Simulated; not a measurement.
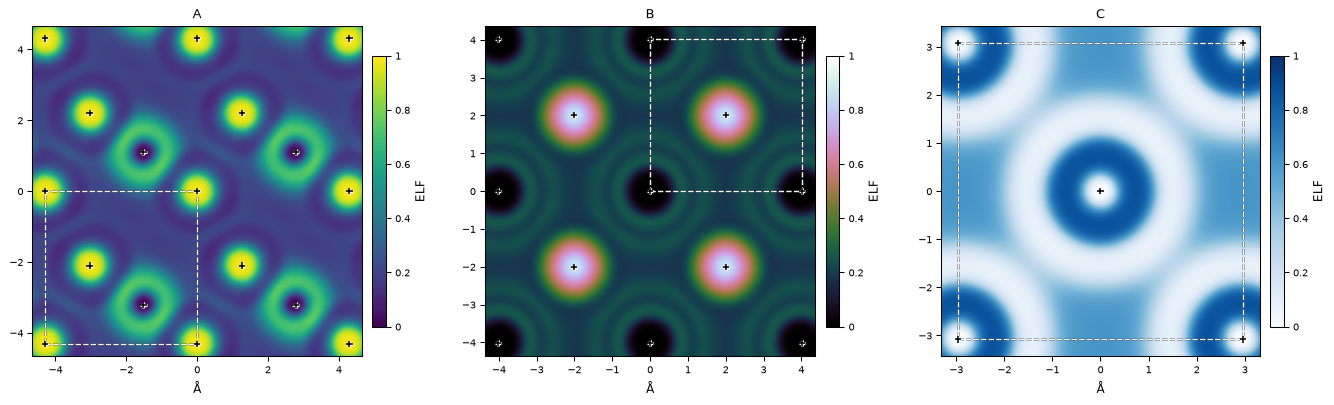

The electron localisation function of 3 systems, each on a plane through atoms (crosses mark nuclei in the plane).

Computed with an electronic-structure code, DFT PBEsol, scalar-relativistic, plane waves, PAW.

System 1: Sr, the (110) plane of the conventional cell. Space group I4/mmm.

```yaml
crystal:
  lattice:
    - [3.08403, -3.08403, 0.00000]
    - [3.08403, 3.08403, 0.00000]
    - [0.00000, 0.00000, 5.92134]
  atoms:
    - { symbol: Sr, position: [0.00000, 0.00000, 0.00000] }
    - { symbol: Sr, position: [0.50000, 0.50000, 0.50000] }
```

System 2: Co$_{2}$C, the (001) plane of the conventional cell. Space group Pnnm; computed without spin polarisation.

```cif
data_structure
_symmetry_space_group_name_H-M 'P 1'
_symmetry_Int_Tables_number 1
_cell_length_a 4.3007
_cell_length_b 4.3128
_cell_length_c 2.8408
_cell_angle_alpha 90.000
_cell_angle_beta 90.000
_cell_angle_gamma 90.000
_cell_volume 52.69
loop_
_atom_site_label
_atom_site_type_symbol
_atom_site_fract_x
_atom_site_fract_y
_atom_site_fract_z
_atom_site_occupancy
Co1 Co 0.64703 0.74392 0.00000 1
Co2 Co 0.85297 0.24392 0.50000 1
Co3 Co 0.35297 0.25608 0.00000 1
Co4 Co 0.14703 0.75608 0.50000 1
C1 C 0.00000 0.00000 0.00000 1
C2 C 0.50000 0.50000 0.50000 1
```

System 3: InAg$_{3}$, the (010) plane of the conventional cell. Space group Pm-3m; computed pressure about 12 GPa in this cell.

Which map belongs to which system?

Answer. Panel A is system 2, Co$_{2}$C: the plane holds Co and C. Co–C (1.88 Å): the ELF peaks at about 0.75 in the valence shell of C, 0.6 Å from its nucleus, and is about 0.35 at the midpoint. Panel B is system 3, InAg$_{3}$: the plane holds In and Ag. In–Ag (2.84 Å): the ELF is about 0.25 at the midpoint: no localised pair shows between them. Panel C is system 1, Sr: the plane holds Sr. Sr–Sr (4.28 Å): the ELF is about 0.30 at the midpoint; no shared electron pair shows on this line.

Run times: 3 timed runs behind this took 1.2 s to 2.9 min of wall time each, on one thread of AMD EPYC 9R45 (Zen 5) or Arm Neoverse V1. Among them: PBEsol single point, 1.2 s; PBEsol cell relaxation (6 atoms), 2.9 min. Launch command: `dft run input.yaml --threads 1 --pin off --max-ram 2560MiB --backend cpu --events-out ev --progress --plain --runs-dir out`. This isn't a like-for-like benchmark. The hosts were shared, and the program was a development build.
